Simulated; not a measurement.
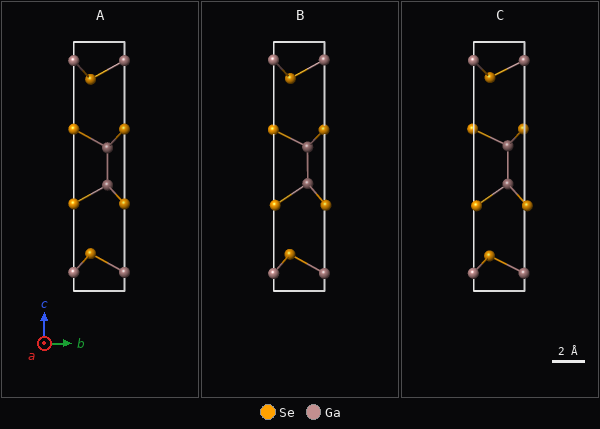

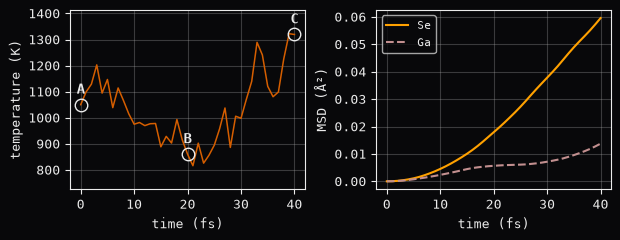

Molecular dynamics of an 8-atom cell of GaSe (set up in P-6m2), 40 fs long. Frames (A at 0 fs, B at 20 fs, C at 40 fs) and the history of the run. The picture is a ball-and-stick view of the reduced simulation cell, seen along the a axis. Bonds to atoms that aren't drawn are left out. Lengths and directions refer to the drawn axes.

Method: DFT, PAW plane waves, PBE. Set-up: plane-wave cutoff 420 eV; k-point mesh 5 × 5 × 1; cold smearing 0.125 eV; Langevin thermostat (NVT); set temperature 1200 K; time step 1 fs.

**What happens in this trajectory?**

The mean temperature in the second half is 1045 K (standard deviation 162 K). The potential energy is still drifting at the end, so the run hasn't reached equilibrium. The potential energy in the second half lies on average 96.3 meV per atom above the first frame. Root-mean-square distances from the starting positions over the second half, with the common drift of all atoms taken out: Se 0.20 Å, Ga 0.09 Å. The run lasts only 40 fs, too short to tell vibration from diffusion.

The run behind this (8 atoms in its input) needed 4.3 min of wall time on 2 threads (processor not recorded). The command was `dft run input.yaml --threads 2 --pin off --max-ram 2560MiB --backend cpu --events-out ev --progress --plain --runs-dir out`. The program was a development build.
